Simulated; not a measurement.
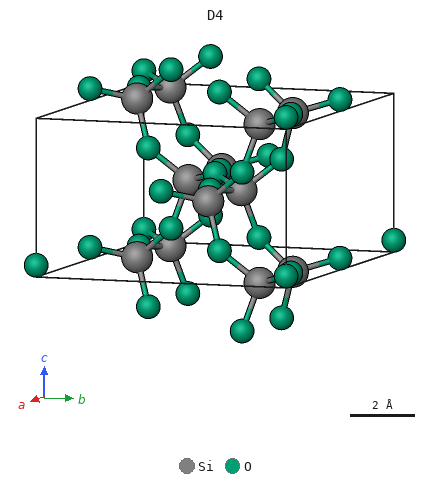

Crystalline SiO₂ (set up in Ima2), relaxed (cell and atoms) with several dispersion corrections. The picture shows the result with D4. A ball-and-stick model of the conventional cell (2 times the calculation's cell), seen slightly off an axis. Lengths and directions refer to the drawn axes.

Computed with an electronic-structure code: PBE, built-in PAW. Settings: plane-wave cutoff 420 eV; k-point mesh 6 × 6 × 6; occupations fermi-dirac; smearing width 0.05 eV; no spin polarisation; cell and atoms relaxed; force threshold 0.01 eV/Å.

```json
{"dispersion correction": "D4", "volume (Å³/atom)": "17.804", "a (Å)": "10.032", "b (Å)": "8.416", "c (Å)": "5.061"}
{"dispersion correction": "D3(BJ)", "volume (Å³/atom)": "?", "a (Å)": "?", "b (Å)": "?", "c (Å)": "?"}
{"dispersion correction": "D3(BJ)-ATM", "volume (Å³/atom)": "17.779", "a (Å)": "10.025", "b (Å)": "8.413", "c (Å)": "5.059"}
{"dispersion correction": "none", "volume (Å³/atom)": "18.396", "a (Å)": "9.942", "b (Å)": "8.608", "c (Å)": "5.159"}
```

Question: One row is withheld. What does the calculation give there?

Answer: With D3(BJ) the volume is the smallest of the series, below D3(BJ)-ATM (17.779). The calculation gives 17.732 Å³/atom (a = 10.028 Å, b = 8.399 Å, c = 5.053 Å). In order of volume: D3(BJ) < D3(BJ)-ATM < D4 < none; the spread is 3.7 %.

Whether another phase lies lower wasn't checked.

Time and hardware: 4 timed runs behind this (inputs of 12 atoms) took 2.7 to 3.2 min of wall time each, on 4 threads of Arm Neoverse V1. Among them: PBE+D4 cell relaxation, 2.7 min; PBE+D3(BJ) cell relaxation, 3.2 min; PBE cell relaxation, 3.2 min. The times give a sense of scale, and aren't a controlled comparison. The hosts were shared, and the program was a development build.
